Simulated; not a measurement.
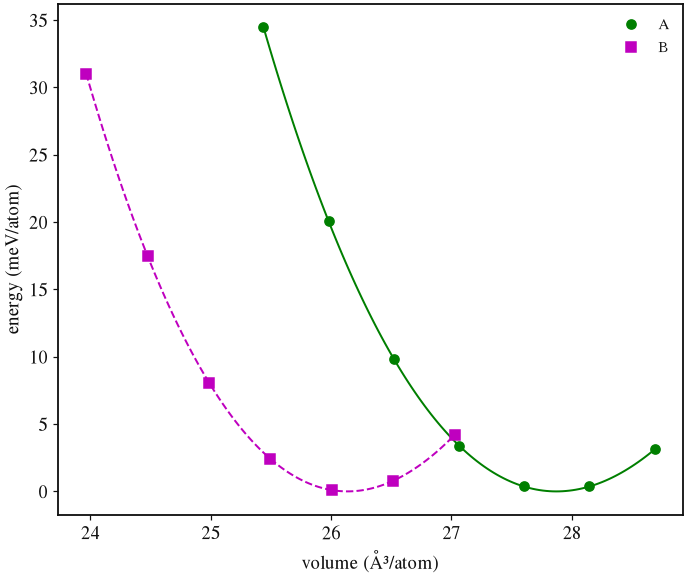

The figure compares two calculations of the energy against volume, each curve from its own zero. The first is for SrZn₂Sb₂, space group P-3m1 (No. 164).

The cell holds 5 atoms.

Calculation: plane-wave DFT, no spin polarisation; energies at scaled volumes of the given cell, shape and fractions fixed, counted from the fit's minimum, third-order Birch-Murnaghan fit. Level: PBE.

- k mesh: 7×7×4
- occupations: Fermi–Dirac
- smearing width: 0.05 eV
- potentials: built-in PAW
- wave cutoff: 420 eV
- density cutoff: 1680 eV

In the second, Sr is replaced by Ca on all its sites, which gives CaZn₂Sb₂ in the same structure.

Which of A and B is the second calculation, and what did the change do?

Answer. B. The equilibrium volume falls from 27.87 to 26.14 Å³/atom (−6.2 %) and the bulk modulus rises from 44.1 to 47.2 GPa (+7.0 %).

For both, limits of the calculation: the atomic fractions, and in a volume scan the shape, are frozen while scaling, which makes layered, chain and framework solids too stiff.

V0 and the bulk modulus come from third-order Birch–Murnaghan fits.

Timing: of two timed runs behind this (PBE equation of state; inputs of 5 atoms), the shorter took 23 s of wall time and the longer 28 s, on 2 threads of AMD EPYC 7B13 (Zen 3) or Intel Xeon Platinum 8581C (Emerald Rapids). The hosts were shared, and the program was a development build.
